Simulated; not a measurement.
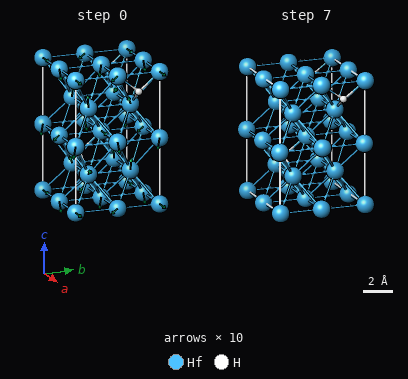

The structure of a crystal of Hf$_{8}$H (set up in I-4m2) (coarse preliminary run) before (left) and after (right) a relaxation, at one scale. The green arrows give the displacements (the part carried along by the change of the cell is left out), 10 times their true length.

The picture is a ball-and-stick view of the conventional cell (2 times the calculation's cell), seen slightly off an axis. Lengths and directions refer to the drawn axes.

Case: 1 H put on empty site 2 of 8 host cells, relaxed.

Level of theory: DFT PBE, scalar-relativistic, plane waves, PAW.

Input
```yaml
crystal:
  lattice:
    - [0.0, 4.4860636557, 4.4860636557]
    - [4.8406492821, 0.0, 4.4860636557]
    - [4.8406492821, 4.4860636557, 0.0]
  atoms:
    - { symbol: Hf, position: [-1.0e-10, 1.0e-10, 1.0e-10] }
    - { symbol: Hf, position: [-0.0183129166, 0.0183129166, 0.5183129166] }
    - { symbol: Hf, position: [-0.0183129166, 0.5183129166, 0.0183129166] }
    - { symbol: Hf, position: [-1.0e-10, 0.5000000001, 0.5000000001] }
    - { symbol: Hf, position: [0.4999999999, 1.0e-10, 1.0e-10] }
    - { symbol: Hf, position: [0.4816870834, 0.0183129166, 0.5183129166] }
    - { symbol: Hf, position: [0.4816870834, 0.5183129166, 0.0183129166] }
    - { symbol: Hf, position: [0.4999999999, 0.5000000001, 0.5000000001] }
    - { symbol: H, position: [0.1158435416, 0.1341564584, 0.1341564584] }
basis:
  ecutwfc: 420
kpoints:
  mp_grid: { grid: [4, 4, 4] }
hamiltonian:
  xc: pbe
scf:
  occupations: { method: gaussian, width: 0.1 }
output:
  forces: true
  stress: true
  eigenvalues: true
relax:
  adjacent_minimum: "off"
  f_tol: 0.0325
  max_steps: 70
  cell: { stress_tol: 0.24 }
```

Launched with:
```bash
dft run input.yaml --threads 2 --pin off --max-ram 5120MiB --backend cpu --events-out ev --progress --plain --runs-dir out
```

> Describe what moved and what it gained.

The largest moves relative to the cell, 0.098 Å, are those of Hf4, Hf6, Hf7 and Hf8. Hf8 goes along [0 −1 −3]. H stays in place. The volume changes by −4.9 %, with a = b 6.344 → 6.395 Å (+0.8 %), c 9.681 → 9.059 Å (−6.4 %). Near-neighbour distances that change, for instance: Hf4–Hf6 3.432 → 3.163 Å, Hf1–Hf6 3.432 → 3.201 Å, Hf1–Hf5 3.172 → 3.303 Å, Hf1–Hf2 3.432 → 3.309 Å. Bond angles that change, for instance: Hf1–H9–Hf5 101.4° → 109.3°, Hf1–H9–Hf2 113.7° → 109.6°. The space group, which depends on the tolerance, stays I-4m2 (No. 119). The energy falls by 33.1 meV per atom in 4 accepted moves (7 points after the start). Largest force component: 0.15 eV/Å at the start, 0.0021 eV/Å at the end. Pressure: −4.33 GPa at the start and −0.03 GPa at the end. The line search rejected the trial steps at points 1, 4 of the run, counted from 0. At 1 point the geometry stayed and the basis and grid were re-selected for the new cell (energy shift of 0.3 meV per atom at most each time). Cost: 2.5 min on 2 threads of Arm Neoverse V2, on a shared host, peak memory 0.7 GiB.
